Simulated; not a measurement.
Consider SrCd.

```cif
data_structure
_symmetry_space_group_name_H-M 'P 1'
_symmetry_Int_Tables_number 1
_cell_length_a 6.3544
_cell_length_b 6.3544
_cell_length_c 6.3544
_cell_angle_alpha 90.000
_cell_angle_beta 90.000
_cell_angle_gamma 90.000
_cell_volume 256.58
loop_
_atom_site_label
_atom_site_type_symbol
_atom_site_fract_x
_atom_site_fract_y
_atom_site_fract_z
_atom_site_occupancy
Sr1 Sr 0.00000 0.50000 0.00000 1
Sr2 Sr 0.00000 0.00000 0.50000 1
Sr3 Sr 0.50000 0.00000 0.00000 1
Sr4 Sr 0.50000 0.50000 0.50000 1
Cd1 Cd 0.00000 0.00000 0.00000 1
Cd2 Cd 0.00000 0.50000 0.50000 1
Cd3 Cd 0.50000 0.50000 0.00000 1
Cd4 Cd 0.50000 0.00000 0.50000 1
```

Space group Fm-3m; computed pressure about 6 GPa in this cell.

The calculation used DFT r2SCAN, scalar-relativistic, plane waves, PAW.

Predict the valence pseudo-density and electron localisation function between the atoms.

Sr–Cd (3.18 Å): the density is about 0.12 e/Å³ at the midpoint; the ELF is about 0.15 at the midpoint (no shared electron pair shows on this line).

Metal or insulator at this level of theory?

It has no gap at the Fermi level in this calculation.

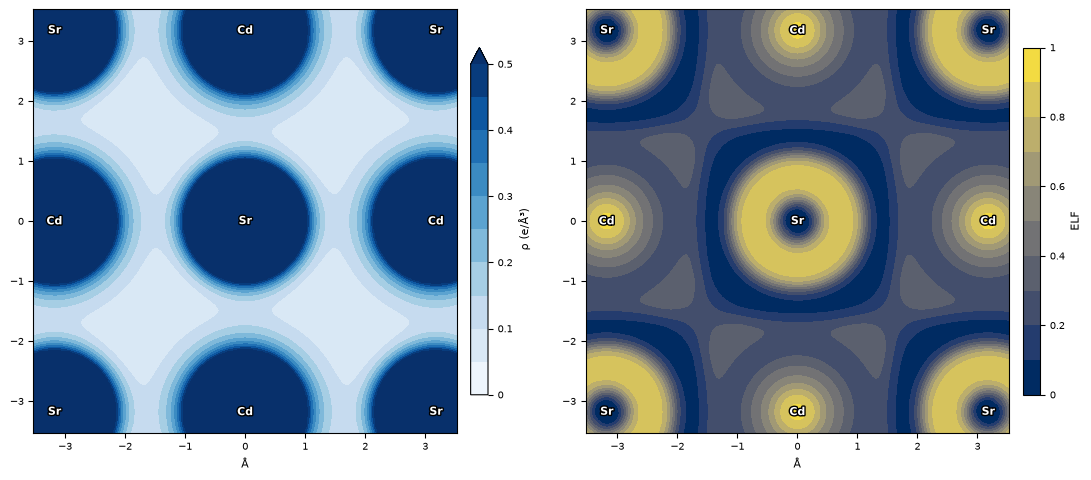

Computed valence pseudo-density and electron localisation function on the (001) plane of the conventional cell, in this order. 

Time and hardware: the r2SCAN single point behind this (2 atoms in its input) took 25 s of wall time on one thread of Arm Neoverse V1, with a peak memory of 0.61 GiB. The command was `dft run input.yaml --threads 1 --pin off --max-ram 2560MiB --backend cpu --events-out ev --progress --plain --runs-dir out`. The host was shared, so the time is rough. The program was a development build.
